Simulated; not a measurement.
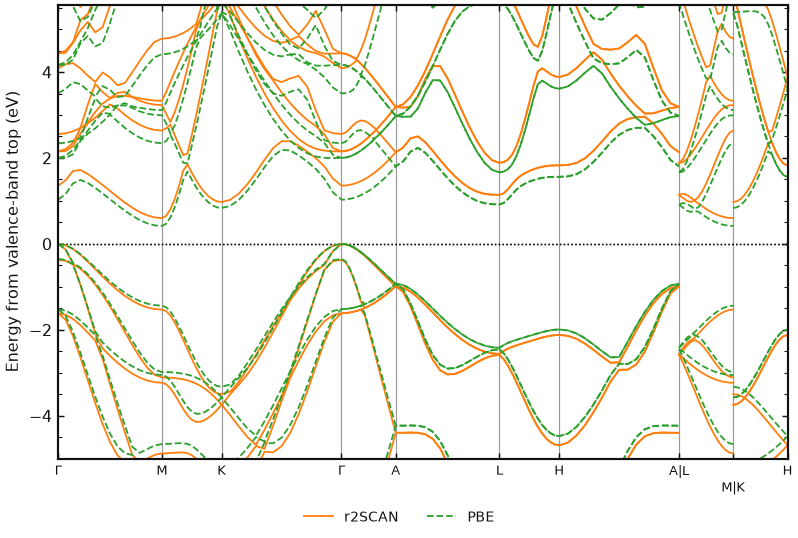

Band structures of hexagonal-diamond (lonsdaleite-type) Si, space group P6_3/mmc, 4 atoms in the cell (a = 3.831 Å, c = 6.333 Å (hexagonal axes)), by two methods on the same cell. Each is counted from its own valence-band top.

What changes from one method to the other?

Answer. r2SCAN gives a gap of 0.60 eV along the path and PBE gives a gap of 0.42 eV along the path. Over the top 3 filled bands the two differ by 0.11 eV on average.

Settings. r2SCAN: built-in PAW, no spin polarisation, no spin-orbit coupling, 8×8×4 k mesh, 500 eV cutoff, Fermi-Dirac smearing of 0.05 eV. PBE: built-in PAW, no spin polarisation, no spin-orbit coupling, 8×8×4 k mesh, 420 eV cutoff, Fermi-Dirac smearing of 0.05 eV.

LDA, GGA and most meta-GGA functionals understate gaps. This isn't the form of Si at room conditions, which is diamond. r2SCAN: the PAW data sets were made with another functional.

Wall-clock times with 4 atoms in the input: r2SCAN band structure, 4.6 s on 2 threads of AMD EPYC 7R43 (Zen 3); PBE band structure, 4.7 s on one thread of Intel Xeon at 2.3 GHz. The times give a sense of scale, and aren't a controlled comparison. The hosts were shared, and the program was a development build.
